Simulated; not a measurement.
## Energy of Ge along a shift of atoms along one path

System: Ge (P-3m1, 4 atoms in the cell).
Method: DFT PBE, scalar-relativistic, plane waves, PAW, no spin polarisation.

The 7 runs differ only in the geometry, by a shift of atoms along one path in a fixed cell. The shift s is measured from run 4: Ge4 moves along the Cartesian direction (0.00, 0.00, −1.00), and Ge1, Ge2 and Ge3 with it in fixed proportion. The structure derives from a Materials Project entry.

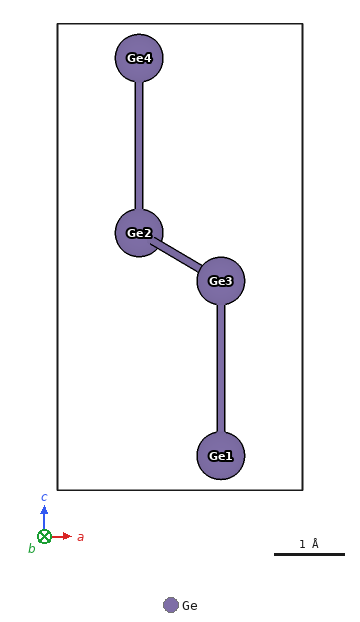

Figure 1. The structure of run 4 (ball-and-stick view of the cell of the calculation, along the b axis; atoms are numbered from 1 in the order of the input).

## Input of run 4
```yaml
crystal:
  lattice:
    - [4.0581567077, 0.0, 0.0]
    - [-2.0290783539, 3.5144668014, 0.0]
    - [0.0, 0.0, 6.6925281924]
  atoms:
    - { symbol: Ge, position: [0.6666666667, 0.3333333333, 0.073997708] }
    - { symbol: Ge, position: [0.3333333333, 0.6666666667, 0.5515846534] }
    - { symbol: Ge, position: [0.6666666667, 0.3333333333, 0.4484153466] }
    - { symbol: Ge, position: [0.3333333333, 0.6666666667, 0.926002292] }
basis:
  ecutwfc: 420
kpoints:
  mp_grid: { grid: [12, 12, 8] }
hamiltonian:
  xc: pbe
scf:
  occupations: { method: gaussian, width: 0.15 }
output:
  forces: true
  stress: true
  eigenvalues: true
```

Command:
```bash
dft run input.yaml --threads 2 --pin off --max-ram 5120MiB --backend cpu --events-out ev --progress --plain --runs-dir out
```

Lattice vectors (Å) and fractional positions of run 4:
```
   4.058157    0.000000    0.000000
  -2.029078    3.514467    0.000000
   0.000000    0.000000    6.692528
Ge  0.666667  0.333333  0.073998
Ge  0.333333  0.666667  0.551585
Ge  0.666667  0.333333  0.448415
Ge  0.333333  0.666667  0.926002
```

Run 6 differs from it as follows:
```diff
-    - { symbol: Ge, position: [0.6666666667, 0.3333333333, 0.073997708] }
-    - { symbol: Ge, position: [0.3333333333, 0.6666666667, 0.5515846534] }
-    - { symbol: Ge, position: [0.6666666667, 0.3333333333, 0.4484153466] }
-    - { symbol: Ge, position: [0.3333333333, 0.6666666667, 0.926002292] }
+    - { symbol: Ge, position: [0.6666666667, 0.3333333333, 0.090807499] }
+    - { symbol: Ge, position: [0.3333333333, 0.6666666667, 0.5347748624] }
+    - { symbol: Ge, position: [0.6666666667, 0.3333333333, 0.4652251376] }
+    - { symbol: Ge, position: [0.3333333333, 0.6666666667, 0.909192501] }
```

## Results, with one run withheld

| run | shift s of Ge4 (Å) | free energy per atom, from the lowest run given (meV) | pressure (GPa) | force along the path (eV/Å) |
| --- | --- | --- | --- | --- |
| 1 | −0.3750 | 365.65 | 2.13 | 7.290 |
| 2 | −0.2250 | 110.60 | 0.62 | 5.737 |
| 3 | −0.0375 | 0.00 | 0.04 | −1.697 |
| 4 | 0.0000 | 23.47 | 0.13 | −3.293 |
| 5 | 0.0375 | 61.26 | 0.29 | −4.714 |
| 6 | 0.1125 | ? | ? | ? |
| 7 | 0.1875 | 297.22 | 1.71 | −7.262 |

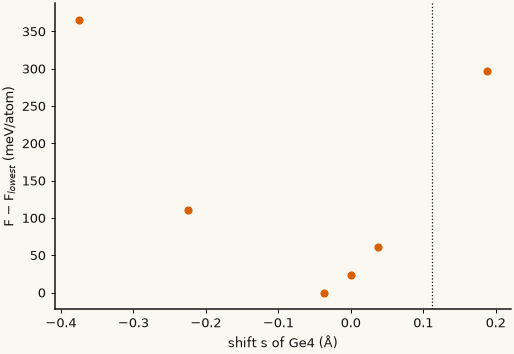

Figure 2. Free energy per atom of the runs given; the dotted line marks run 6.

Fit the runs given and predict run 6.

A cubic polynomial in the coordinate, fitted to the 6 runs given, misses them by at most 9.29 meV per atom. With x = s + 0.0687, it reads F = 6.0026 − 26.784 x + 4194.6 x² + 1433.7 x³ (meV per atom). At run 6 it gives 147.40 meV per atom, and the run itself gives 167.68. The slope of the fit gives a force −dF/ds of −6.538 eV/Å along the path (summed over the atoms that move), and the printed forces give −6.407 eV/Å. The fit has its minimum at s = −0.0655 Å.

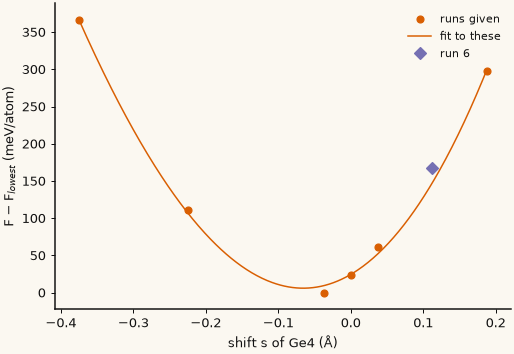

Figure 3. The fit and the withheld run.

## Output, shortened to warnings, some set-up lines, iterations and results (run 6)
```
Basis set: ecut = 420 eV, 1835 PW (Γ), exchange–correlation on 60×60×90 points (8 copies of the dense FFT grid, shifted against one another)
Symmetry: 12 space group operations
k-points: 131 of 1152
Initial density: superposition of atomic densities (neutral atoms: chi_scale 0, normalization atom), corrected by the library's trained network
[...]
SCF iter   1: F=—  HF=-17179.164678 eV  |F-HF|=—  |Δ(HF+E_count)|=         —  Δρ=1.47e-3  dr2=3.19e-3  ethr=1.77e-3  ⟨swp⟩=5.4  Hψ=16829  notcnv=0
SCF iter   2: F=—  HF=-17179.163289 eV  |F-HF|=—  |Δ(HF+E_count)|=   1.39e-3  Δρ=1.14e-3  dr2=1.31e-3  ethr=5.70e-6  ⟨swp⟩=2.0  Hψ=9188  notcnv=0
SCF iter   3: F=—  HF=-17179.162553 eV  |F-HF|=—  |Δ(HF+E_count)|=   7.36e-4  Δρ=1.30e-4  dr2=1.41e-5  ethr=2.35e-6  ⟨swp⟩=2.0  Hψ=7989  notcnv=0
SCF iter   4: F=—  HF=-17179.162615 eV  |F-HF|=—  |Δ(HF+E_count)|=   6.15e-5  Δρ=6.55e-5  dr2=3.11e-6  ethr=2.52e-8  ⟨swp⟩=2.0  Hψ=8007  notcnv=0
SCF iter   5: F=—  HF=-17179.162615 eV  |F-HF|=—  |Δ(HF+E_count)|=   1.36e-7  Δρ=1.48e-5  dr2=2.41e-7  ethr=5.56e-9  ⟨swp⟩=2.0  Hψ=7988  notcnv=0
SCF iter   6: F=-17179.162615 eV  HF=-17179.162615 eV  |F-HF|=6.77e-9  |Δ(HF+E_count)|=   3.22e-8  Δρ=4.36e-6  dr2=1.74e-8  ethr=1.79e-10  ⟨swp⟩=6.9  Hψ=16732  notcnv=0
SCF 1 converged in 6 iterations: F = -17179.162615 eV  dr2 = 1.74e-8
SCF converged after 6 iterations
Free energy (F): -17179.162615 eV
Harris-Foulkes:  -17179.162615 eV  (|F-HF|=6.77e-9)
Internal energy: -17179.150741 eV  (E = F + TS)
E sigma→0 (E₀):  -17179.156678 eV
Entropy (-TS):   -0.011874 eV (-2.969 meV/atom)
Fermi energy:    8.042763 eV
--- Per-component energies (eV) ---
  E_band       = -632.761824
  E_kinetic    = 443.396111
  E_local      = -10055.026055  (includes V_loc(G=0)·N_el)
  E_nonlocal   = 1671.618534
  E_hartree    = 4405.708691
  E_xc         = -301.155674
  E_vxc        = -256.831936  (∫ρ·V_xc dr)
  E_paw        = -8077.076310  (= ΣΔE_a)
  E_vpaw       = -1247.330996  (= ΣTr[D̂ρ^β])
  E_aug_tail   = 0.001142  (compensation charges beyond the density's cutoff)
  E_ewald      = -5266.617179
  E_smearing   = -0.011874  (= −TS)
  E_closure    = -0.000000  (closes the sum)
  Σ components = -17179.162615   (vs F -17179.162615, Δ=0.00e0)
--- Forces (eV/Å), atoms counted from 1 ---
  atom   1  Ge    -0.00000000     0.00000000    -1.93145297
  atom   2  Ge     0.00000000    -0.00000000     1.27227736
  atom   3  Ge    -0.00000000     0.00000000    -1.27227736
  atom   4  Ge     0.00000000    -0.00000000     1.93145297
  max |Σ_I F_I| component: 0.00e0 eV/Å
--- Stress (GPa, compression-positive) ---
        2.144940       0.000000       0.000000
        0.000000       2.144940      -0.000000
        0.000000      -0.000000      -1.134492
  P = ⅓ Tr σ = 1.0518 GPa (10.518 kbar)
```

Cost: 7 timed runs behind this (PBE single point; inputs of 4 atoms) needed 23 to 28 s of wall time each (median 26 s), on 2 threads of Intel Xeon at 2.5 GHz (Skylake/Cascade Lake). The hosts were shared with other jobs. The program was a development build.
